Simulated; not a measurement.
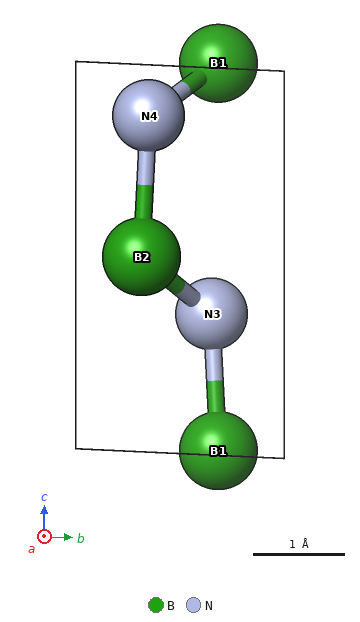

Figure 1. The structure (ball-and-stick view of the cell of the calculation, set on other vectors, along the a axis; atoms are numbered from 1 in the order of the input). Near neighbours in the crystal (not all of them lie inside the picture): B has 4 N at 1.48 to 1.72 Å; N has 4 B at 1.48 to 1.72 Å.

**Two runs on BN**

System: BN (P1, 4 atoms in the cell).
Method of run 1: DFT PBE, scalar-relativistic, plane waves, PAW, no spin polarisation.

The structure derives from a Materials Project entry. Text and figures count atoms from 1; the logs count them from 0 in places.

### The input, run 1
```yaml
crystal:
  lattice:
    - [2.4877162557, -0.0426466871, 0.009799571]
    - [-1.2807912423, 2.3319648813, -0.0583242774]
    - [0.016218616, -0.1020978264, 4.2832662811]
  atoms:
    - { symbol: B, position: [0.6701676277, 0.3160039758, 0.9876030511] }
    - { symbol: B, position: [0.308091741, 0.6844141027, 0.4959413843] }
    - { symbol: "N", position: [0.6884388768, 0.3488275418, 0.6355283638] }
    - { symbol: "N", position: [0.3333017546, 0.6507543798, 0.1309272007] }
basis:
  ecutwfc: 420
kpoints:
  mp_grid: { grid: [12, 12, 6] }
hamiltonian:
  xc: pbe
scf:
  occupations: { method: gaussian, width: 0.05 }
output:
  forces: true
  stress: true
  eigenvalues: true
```

Command:
```bash
dft run input.yaml --threads 2 --pin off --max-ram 5120MiB --backend cpu --events-out ev --progress --plain --runs-dir out
```

Hardware: 2 threads of Intel Xeon @ 2.50GHz (Skylake/Cascade Lake), 192 GiB of memory available, shared host.

### Output, shortened to warnings, some set-up lines, iterations and results (run 1)
```
Basis set: ecut = 420 eV, 477 PW (Γ), exchange–correlation on 36×36×60 points (8 copies of the dense FFT grid, shifted against one another)
Symmetry: 1 space group operations
k-points: 436 of 864 (time reversal used)
Initial density: superposition of atomic densities (neutral atoms: chi_scale 0, normalization atom), corrected by the library's trained network
[...]
SCF iter   1: F=—  HF=-1083.920448 eV  |F-HF|=—  |Δ(HF+E_count)|=         —  Δρ=3.02e-3  dr2=1.07e-3  ethr=1.77e-3  ⟨swp⟩=5.5  Hψ=27986  notcnv=0
SCF iter   2: F=—  HF=-1083.920774 eV  |F-HF|=—  |Δ(HF+E_count)|=   3.26e-4  Δρ=1.26e-3  dr2=1.70e-4  ethr=6.67e-6  ⟨swp⟩=2.4  Hψ=11955  notcnv=0
SCF iter   3: F=—  HF=-1083.920926 eV  |F-HF|=—  |Δ(HF+E_count)|=   1.52e-4  Δρ=6.01e-4  dr2=3.41e-5  ethr=1.06e-6  ⟨swp⟩=2.2  Hψ=7912  notcnv=0
SCF iter   4: F=—  HF=-1083.920993 eV  |F-HF|=—  |Δ(HF+E_count)|=   6.70e-5  Δρ=1.73e-4  dr2=5.39e-6  ethr=2.13e-7  ⟨swp⟩=2.0  Hψ=8138  notcnv=0
SCF iter   5: F=—  HF=-1083.920995 eV  |F-HF|=—  |Δ(HF+E_count)|=   1.73e-6  Δρ=4.97e-5  dr2=3.18e-7  ethr=3.37e-8  ⟨swp⟩=2.1  Hψ=7841  notcnv=0
SCF iter   6: F=-1083.920995 eV  HF=-1083.920995 eV  |F-HF|=1.56e-8  |Δ(HF+E_count)|=   3.80e-7  Δρ=9.61e-6  dr2=8.60e-9  ethr=6.25e-10  ⟨swp⟩=5.0  Hψ=24452  notcnv=0
SCF 1 converged in 6 iterations: F = -1083.920995 eV  dr2 = 8.60e-9
SCF converged after 6 iterations
Free energy (F): -1083.920995 eV
Harris-Foulkes:  -1083.920995 eV  (|F-HF|=1.56e-8)
Internal energy: -1083.920995 eV  (E = F + TS)
E sigma→0 (E₀):  -1083.920995 eV
Fermi energy:    13.313949 eV
--- Per-component energies (eV) ---
  E_band       = 45.982768
  E_kinetic    = 367.242923
  E_local      = -362.809940  (includes V_loc(G=0)·N_el)
  E_nonlocal   = 112.993738
  E_hartree    = 102.048409
  E_xc         = -185.797462
  E_vxc        = -231.016259  (∫ρ·V_xc dr)
  E_paw        = -412.570622  (= ΣΔE_a)
  E_vpaw       = -44.524778  (= ΣTr[D̂ρ^β])
  E_aug_tail   = 0.000199  (compensation charges beyond the density's cutoff)
  E_ewald      = -705.028240
  E_smearing   = -0.000000  (= −TS)
  E_closure    = 0.000000  (closes the sum)
  Σ components = -1083.920995   (vs F -1083.920995, Δ=0.00e0)
--- Forces (eV/Å), atoms counted from 1 ---
  atom   1  B     -0.19627733     0.59247056     2.31115749
  atom   2  B      2.42163288     0.02546104     0.36452227
  atom   3  N     -2.00723261    -0.95024502    -1.66744662
  atom   4  N     -0.21810201     0.33229395    -1.00822594
  max |Σ_I F_I| component: 2.09e-5 eV/Å
--- Stress (GPa, compression-positive) ---
       25.570367      12.045695      -2.867559
       12.045691     -32.182284      11.507132
       -2.867554      11.507130     -10.690676
  P = ⅓ Tr σ = -5.7675 GPa (-57.675 kbar)
```

Run 2 used a changed input.

### The two runs side by side

```tsv
quantity	run 1	run 2
outcome	converged	converged
free energy per atom (eV)	−270.9802	−271.2103
gap on the mesh (eV)	3.65	3.65
pressure (GPa)	−5.77	−11.05
largest force (eV/Å)	2.777	2.777
SCF iterations	6	6
irreducible k-points	436	436
plane waves at Γ	477	477
wall time (shared host)	9.1 s	8.8 s
```

What was changed in the input?

The change (lines with − go, lines with + come):
```diff
+  symmetry: { detect: false }
+  dispersion: d4
```

The total energies belong to different models, so their difference says nothing on which is more stable or more accurate. The pressure goes from −5.77 to −11.05 GPa. The dispersion correction adds attraction between all atoms, which pulls the cell inwards and lowers the pressure. The number of SCF iterations is the same.

### Output, shortened to warnings, some set-up lines, iterations and results (run 2)
```
Basis set: ecut = 420 eV, 477 PW (Γ), exchange–correlation on 36×36×60 points (8 copies of the dense FFT grid, shifted against one another)
Symmetry: 1 space group operations
k-points: 436 of 864 (time reversal used)
Initial density: superposition of atomic densities (neutral atoms: chi_scale 0, normalization atom), corrected by the library's trained network
[...]
SCF iter   1: F=—  HF=-1084.840586 eV  |F-HF|=—  |Δ(HF+E_count)|=         —  Δρ=3.02e-3  dr2=1.07e-3  ethr=1.77e-3  ⟨swp⟩=5.5  Hψ=27986  notcnv=0
SCF iter   2: F=—  HF=-1084.840912 eV  |F-HF|=—  |Δ(HF+E_count)|=   3.26e-4  Δρ=1.26e-3  dr2=1.70e-4  ethr=6.67e-6  ⟨swp⟩=2.4  Hψ=11955  notcnv=0
SCF iter   3: F=—  HF=-1084.841064 eV  |F-HF|=—  |Δ(HF+E_count)|=   1.52e-4  Δρ=6.01e-4  dr2=3.41e-5  ethr=1.06e-6  ⟨swp⟩=2.2  Hψ=7912  notcnv=0
SCF iter   4: F=—  HF=-1084.841131 eV  |F-HF|=—  |Δ(HF+E_count)|=   6.70e-5  Δρ=1.73e-4  dr2=5.39e-6  ethr=2.13e-7  ⟨swp⟩=2.0  Hψ=8138  notcnv=0
SCF iter   5: F=—  HF=-1084.841133 eV  |F-HF|=—  |Δ(HF+E_count)|=   1.73e-6  Δρ=4.97e-5  dr2=3.18e-7  ethr=3.37e-8  ⟨swp⟩=2.1  Hψ=7841  notcnv=0
SCF iter   6: F=-1084.841133 eV  HF=-1084.841133 eV  |F-HF|=1.56e-8  |Δ(HF+E_count)|=   3.80e-7  Δρ=9.61e-6  dr2=8.60e-9  ethr=6.25e-10  ⟨swp⟩=5.0  Hψ=24452  notcnv=0
SCF 1 converged in 6 iterations: F = -1084.841133 eV  dr2 = 8.60e-9
SCF converged after 6 iterations
Free energy (F): -1084.841133 eV
Harris-Foulkes:  -1084.841133 eV  (|F-HF|=1.56e-8)
Internal energy: -1084.841133 eV  (E = F + TS)
E sigma→0 (E₀):  -1084.841133 eV
Fermi energy:    13.313949 eV
--- Per-component energies (eV) ---
  E_band       = 45.982768
  E_kinetic    = 367.242923
  E_local      = -362.809940  (includes V_loc(G=0)·N_el)
  E_nonlocal   = 112.993738
  E_hartree    = 102.048409
  E_xc         = -185.797462
  E_vxc        = -231.016259  (∫ρ·V_xc dr)
  E_paw        = -412.570622  (= ΣΔE_a)
  E_vpaw       = -44.524778  (= ΣTr[D̂ρ^β])
  E_aug_tail   = 0.000199  (compensation charges beyond the density's cutoff)
  E_ewald      = -705.028240
  E_disp       = -0.920138  (pairwise vdW)
  E_smearing   = -0.000000  (= −TS)
  E_closure    = 0.000000  (closes the sum)
  Σ components = -1084.841133   (vs F -1084.841133, Δ=0.00e0)
--- Forces (eV/Å), atoms counted from 1 ---
  atom   1  B     -0.19549720     0.59514257     2.31353677
  atom   2  B      2.42044230     0.02454327     0.36475080
  atom   3  N     -2.00582710    -0.95041263    -1.66944826
  atom   4  N     -0.21909707     0.33070733    -1.00883210
  max |Σ_I F_I| component: 2.09e-5 eV/Å
--- Stress (GPa, compression-positive) ---
       20.300307      12.024132      -2.860950
       12.024128     -37.454345      11.504958
       -2.860945      11.504956     -15.999775
  P = ⅓ Tr σ = -11.0513 GPa (-110.513 kbar)
```
